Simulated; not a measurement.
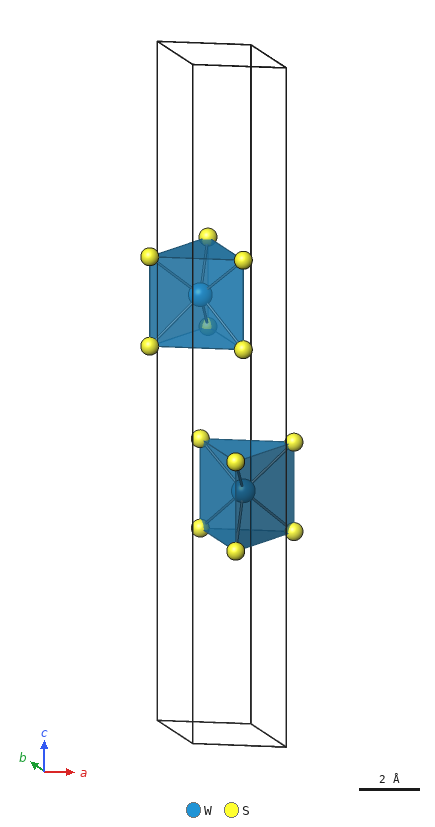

Polyhedral representation of a periodic structure, projected from the side at a slight tilt. The simulation cell is outlined; an atom on or near a face, edge or corner is repeated at each equivalent position. A few atoms beyond the faces are included.

WS$_{2}$, a = 3.18 Å, b = 3.18 Å, c = 23.69 Å, α = 90.00°, β = 90.00°, γ = 120.00°.

Theory: DFT r2SCAN, scalar-relativistic, plane waves, PAW. Numerical settings: a basis cut at 500 eV, k-grid 12×12×2, Gaussian smearing of 0.05 eV, no spin polarisation.

**Does it come out as a metal, or with a gap?**

A semiconductor at this level, with a gap of 1.52 eV on the k-mesh (the true edges may lie between mesh points, so the gap can be somewhat smaller).

The initial geometry was a structure listed in the Materials Project. The cell was then strained or its atoms displaced on purpose. It was run through an electronic-structure code as a DFT input.

At this level of theory the run's own cell isn't at rest (force components up to 1.7 eV/Å), so its distances can differ from those at equilibrium, the more so the softer the solid.

Cost: the r2SCAN single point behind this (6 atoms in its input) took 43 s of wall time on one thread of Intel Xeon at 2.7 GHz, with a peak memory of 0.9 GiB. Command: `dft run input.yaml --threads 1 --pin off --max-ram 2560MiB --backend cpu --events-out ev --progress --plain --runs-dir out`. The host was shared, so the time is rough. The program was a development build.
